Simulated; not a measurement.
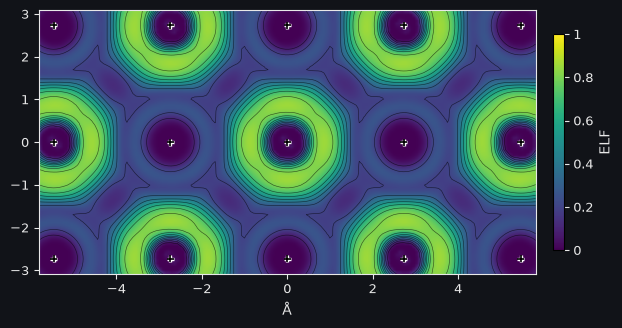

The electron localisation function on a plane through atoms (crosses mark nuclei in the plane).

Method: DFT PBE+D3(BJ), scalar-relativistic, plane waves, PAW.

Candidates:
A. InP, a = 5.47 Å, b = 5.47 Å, c = 5.47 Å, α = 90.00°, β = 90.00°, γ = 90.00°. Space group Fm-3m.
B. MoS2 (slab), a = 3.15 Å, b = 3.15 Å, c = 32.22 Å, α = 90.00°, β = 90.00°, γ = 120.00°. Computed without spin polarisation.
C. ZnS, a = 5.38 Å, b = 5.38 Å, c = 5.38 Å, α = 90.00°, β = 90.00°, γ = 90.00°. Space group F-43m.

### Which system is this?

Candidate A: InP on the (001) plane of the conventional cell, which holds In and P. In–P (2.73 Å): the ELF peaks at about 0.85 in the valence shell of P, 0.9 Å from its nucleus, and drops to about 0.20 between the two atoms.

Time and hardware: 3 timed runs behind this (inputs of 2 to 9 atoms) took 3.5 to 11 s of wall time each, on 2 to 4 threads of Arm Neoverse V1 or Intel Xeon 6975P-C (Granite Rapids). The hosts were shared with other jobs. The program was a development build.
